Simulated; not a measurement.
The coordinates of a crystal:

```yaml
crystal:
  lattice:
    - [2.93580, 0.00000, 0.00000]
    - [-1.46790, 2.54247, 0.00000]
    - [0.00000, 0.00000, 4.63619]
  atoms:
    - { symbol: Ti, position: [0.33333, 0.66667, 0.25000] }
    - { symbol: Ti, position: [0.66667, 0.33333, 0.75000] }
```

### What crystal do these data define?

The element is titanium. The lattice is primitive hexagonal and the space group P6_3/mmc (No. 194). This arrangement goes by the name hexagonal close-packed (Mg type). The cell holds two atoms. The neighbours of Ti are twelve Ti in an anticuboctahedral arrangement at 2.87 to 2.94 Å. The bonds build a three-dimensional framework.

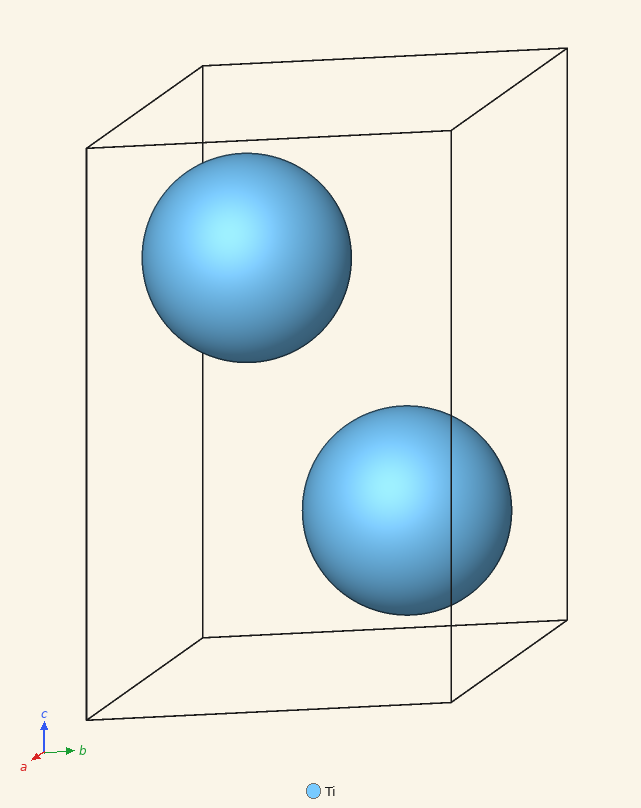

This spheres-only model is shown slightly off an axis. The lines enclose the conventional unit cell; boundary atoms appear with their images. Colours: titanium blue.

The structure comes from a structure as deposited in the Crystallography Open Database. Earlier steps of the study, as a rule a relaxation of our own, may have changed the cell and positions, so they can lie some per cent off the listed ones. A calculation with the program used it as input.

The r2SCAN single point behind this (4 atoms in its input) took 8.4 s of wall time on 2 threads of Arm Neoverse V2, with a peak memory of 0.57 GiB. Launch command: `dft run input.yaml --threads 2 --pin off --max-ram 5120MiB --backend cpu --events-out ev --progress --plain --runs-dir out`. The host was shared with other jobs. The program was a development build.
